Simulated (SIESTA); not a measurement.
## Energy of SnS along an even scaling of the cell

System: SnS (Cmcm, 4 atoms in the cell).
Method: Kohn-Sham DFT of a periodic cell, PBEsol, PseudoDojo 0.4 standard, converted to PSML, no spin polarisation (SIESTA 5.4.2).

The 7 runs differ only in the geometry, by an even scaling of the cell at fixed fractional positions. The structure derives from an entry of the Crystallography Open Database.

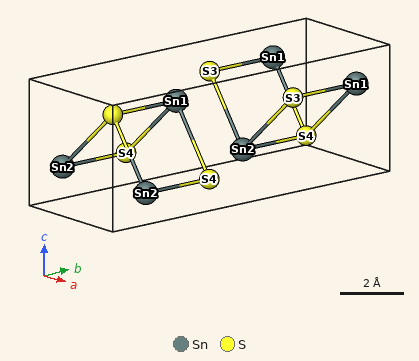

Figure 1. The structure of run 4 (ball-and-stick view of the cell 2 times as large as that of the calculation, set on its symmetry axes, seen at an oblique angle; atoms are numbered from 1 in the order of the input). An atom can appear more than once, as a periodic image.

**Input of run 4**
```
SystemName                      Herzenbergite
SystemLabel                     SnS
NumberOfSpecies                 2
NumberOfAtoms                   4
%block ChemicalSpeciesLabel
  1  50 Sn
  2  16 S
%endblock ChemicalSpeciesLabel

LatticeConstant                 1.0 Ang
%block LatticeVectors
     2.0740000000    -5.7400000000     0.0000000000
     2.0740000000     5.7400000000     0.0000000000
     0.0000000000     0.0000000000     4.1770000000
%endblock LatticeVectors
AtomicCoordinatesFormat         Fractional
%block AtomicCoordinatesAndAtomicSpecies
     0.1200000000     0.8800000000     0.7500000000  1  Sn
     0.8800000000     0.1200000000     0.2500000000  1  Sn
     0.3490000000     0.6510000000     0.7500000000  2  S
     0.6510000000     0.3490000000     0.2500000000  2  S
%endblock AtomicCoordinatesAndAtomicSpecies

%block kgrid.MonkhorstPack
    7   0   0  0.0
    0   7   0  0.0
    0   0   7  0.0
%endblock kgrid.MonkhorstPack
XC.Functional                   GGA
XC.Authors                      PBEsol
PAO.BasisSize                   DZP
PAO.EnergyShift                 0.003 Ry
Mesh.Cutoff                     500 Ry
OccupationFunction              FD
ElectronicTemperature           0.05 eV
MaxSCFIterations                120
SCF.MustConverge                false
SCF.Mixer.Method                Pulay
SCF.Mixer.Weight                0.25
SCF.Mixer.History               8
SCF.DM.Tolerance                5.0e-05
SCF.H.Tolerance                 1.0e-03 eV
WriteForces                     true
Charge.Mulliken                 end
Charge.Hirshfeld                end
Charge.Voronoi                  end
SaveRho                         true
SaveElectrostaticPotential      true
%block PAO.Basis
  Sn 4
  n=5 0 2
    6.406 0.000
  n=5 1 2
    8.599 0.000
  n=4 2 2
    3.767 0.000
  n=5 2 1
    8.599
%endblock PAO.Basis
```

Command:
```bash
siesta < SnS.fdf > SnS.out 2>&1
```

Run 5 has the same physical settings and fractional positions; its lattice vectors (Å) are:
```
   2.087735   -5.778014    0.000000
   2.087735    5.778014    0.000000
   0.000000    0.000000    4.204663
```

**Results, with one run withheld**

```tsv
run	volume per atom (Å³)	free energy per atom, from the lowest run given (meV)	pressure (GPa)	gap on the mesh (eV)
1	23.371	0.00	0.25	0.53
2	23.869	1.36	−1.08	0.62
3	24.366	6.52	−2.23	0.69
4	24.863	15.15	−3.28	0.76
5	25.360	?	?	?
6	25.858	41.36	−5.08	0.89
7	26.355	58.33	−5.83	0.95
```

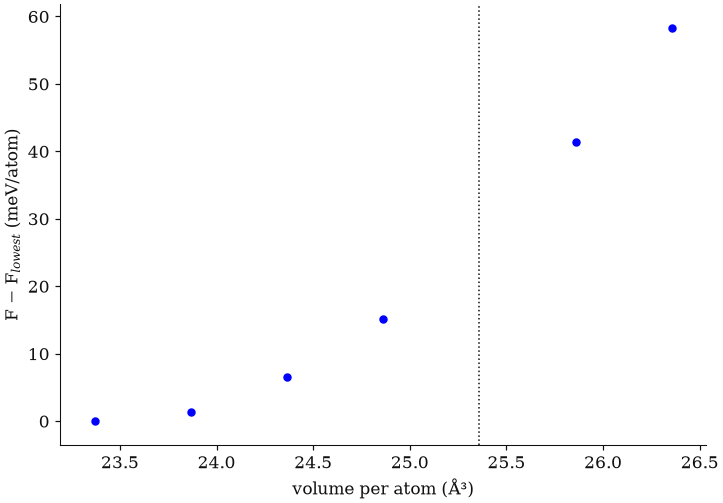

Figure 2. Free energy per atom of the runs given; the dotted line marks run 5.

What should run 5 give?

A cubic polynomial in V^(−2/3) (the Birch–Murnaghan form), fitted to the 6 runs given, misses them by at most 0.01 meV per atom. With x = V^(−2/3) − 0.11777 Å⁻², it reads F = 12.766 − 5998 x + 7.0004e+05 x² + 3.0638e+05 x³ (meV per atom). At run 5 it gives 26.85 meV per atom, and the run itself gives 26.86. The slope of the fit gives a pressure −dF/dV of −4.24 GPa there, and the run prints −4.24 GPa. The fit has its minimum at 23.455 Å³ per atom, where V d²F/dV² gives 63.7 GPa. Cell shape and fractional positions are held, so this is the stiffness under even scaling; the relaxed bulk modulus wasn't computed and can be far lower in a crystal of layers, chains or molecules like this one. The gap on the mesh goes, without turning, from 0.53 eV in run 1 to 0.95 eV in run 7; run 5 has 0.83 eV. These are gaps of this functional on this mesh, which can miss the band edges; they aren't the measured gap.

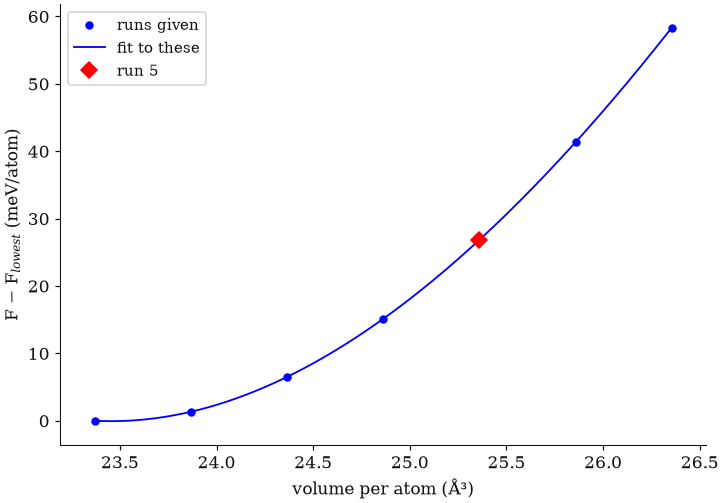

Figure 3. The fit and the withheld run.

**Some lines of the output (run 5)**
```
[...]
outcell: Cell volume (Ang**3)        :    101.4414
stepf: Fermi-Dirac step function
siesta: Etot    =     -4878.589766
siesta: FreeEng =     -4878.589767
        iscf     Eharris(eV)        E_KS(eV)     FreeEng(eV)     dDmax    Ef(eV) dHmax(eV)
siesta: E_KS(eV) =            -4879.6847
siesta: E_KS - E_eggbox =     -4879.6847
siesta: Etot    =     -4879.684671
siesta: FreeEng =     -4879.684677
siesta:         Fermi =      -4.591989
siesta: Cell volume =        101.441412 Ang**3
    Orbital volume contribution        =           4.076705 eV
```

Notes: Points of doubt noted for this run: mulliken charges of long orbitals. With a small basis of atomic orbitals these values can differ much from converged plane-wave results.

Time and hardware: 7 timed runs behind this (PBEsol single point; inputs of 4 atoms) needed 1.8 to 2.1 min of wall time each (median 2 min), on one thread of AMD EPYC 7R43 (Zen 3). The hosts were shared with other jobs.
